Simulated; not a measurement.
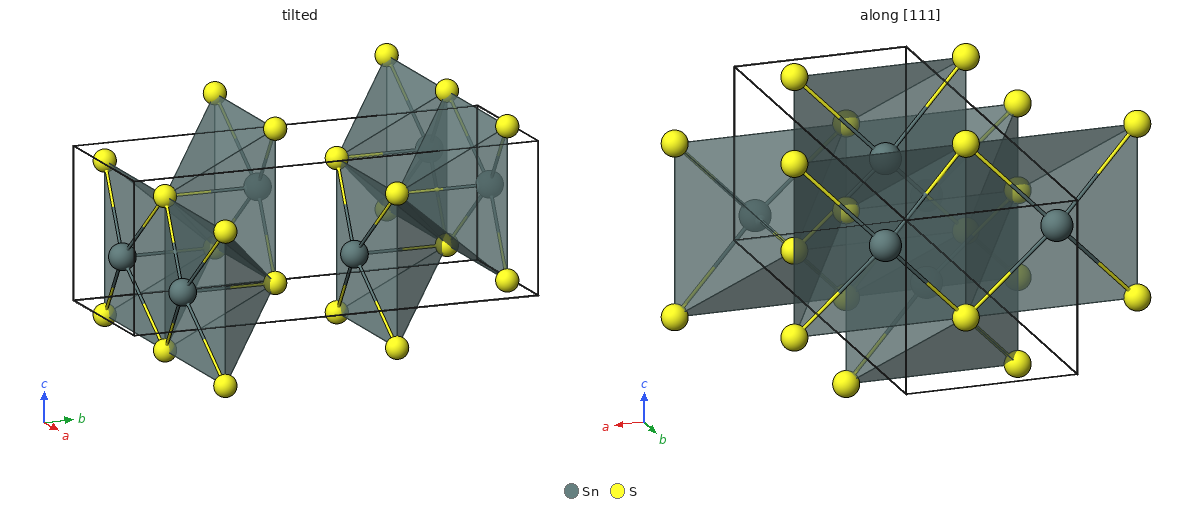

Polyhedral representation of a periodic structure, projected slightly off an axis and along [111]. Atoms at the boundary of the conventional unit cell (the box) are drawn once for each face, edge or corner they touch. Some neighbours outside the box are added.

Description:

The stoichiometry is SnS. The symmetry is that of Cmcm (No. 63), on a base-centred orthorhombic lattice. The cell has 8 atoms, namely 4 Sn, 4 S. The polyhedra are SnS5 square pyramids; they share corners and edges. The neighbours of Sn are five S in a distorted square pyramidal arrangement. S is coordinated by five Sn in a distorted square pyramidal arrangement. The bonds build SnS layers parallel to (010).

The cell started as a measured structure from the Crystallography Open Database. Earlier steps of the study may have refined or changed the cell and positions. It went into a calculation with the program.

Time and hardware: the PBE+D3(BJ) single point behind this (4 atoms in its input) took 15 s on one thread (processor not recorded). The program was a development build.
